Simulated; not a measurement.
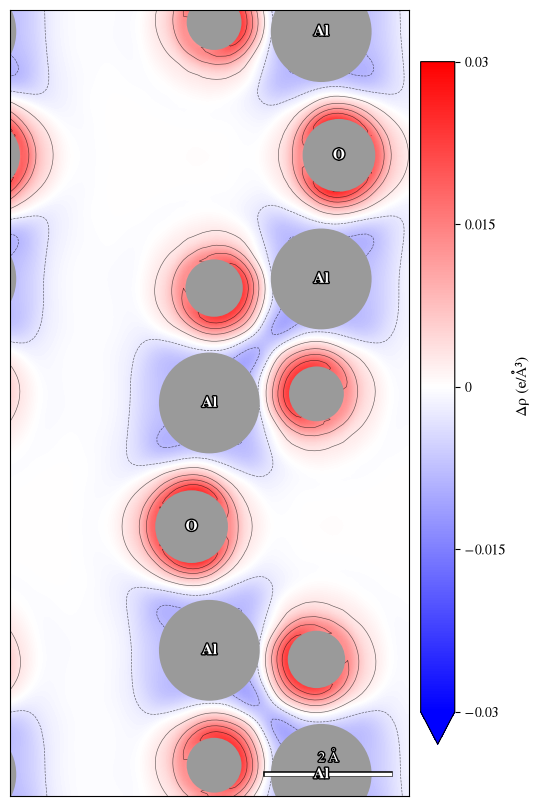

Al$_{2}$O$_{3}$: difference of two self-consistent densities at the same geometry, ρ(r2SCAN) − ρ(PBE), on the (101) plane of the conventional cell. Grey discs cover the cores, where the PAW densities can't be compared. Cores are masked to 0.8 Å (Al) and 0.6 Å (O).

Space group C2/c. This isn't the usual form at ambient conditions. The cell comes from a database of computed structures, not from a measurement.

Both runs: unnamed code, scalar-relativistic, plane waves and PAW, same cutoff, k-points and PAW files (made with PBE).

**What differs between the two levels of theory?**

Against PBE, and outside the masked cores, the largest gain lies at the edge of the masked core of O, and the largest loss, 0.011 e/Å³, lies 0.9 Å from an aluminium nucleus and 1.3 Å from an oxygen one. Bader charges are Al +2.54 and O −1.69 e with PBE and Al +2.58 and O −1.72 e with r2SCAN. At this volume the pressure is 1 GPa with PBE and −5 GPa with r2SCAN. The gap on the mesh is 4.60 eV with PBE and 5.25 eV with r2SCAN.

Run times: 96 s (r2SCAN) and 93 s (base cell), on 2 threads of Intel(R) Xeon(R) Platinum 8259CL CPU @ 2.50GHz (Skylake/Cascade Lake), on a shared host.
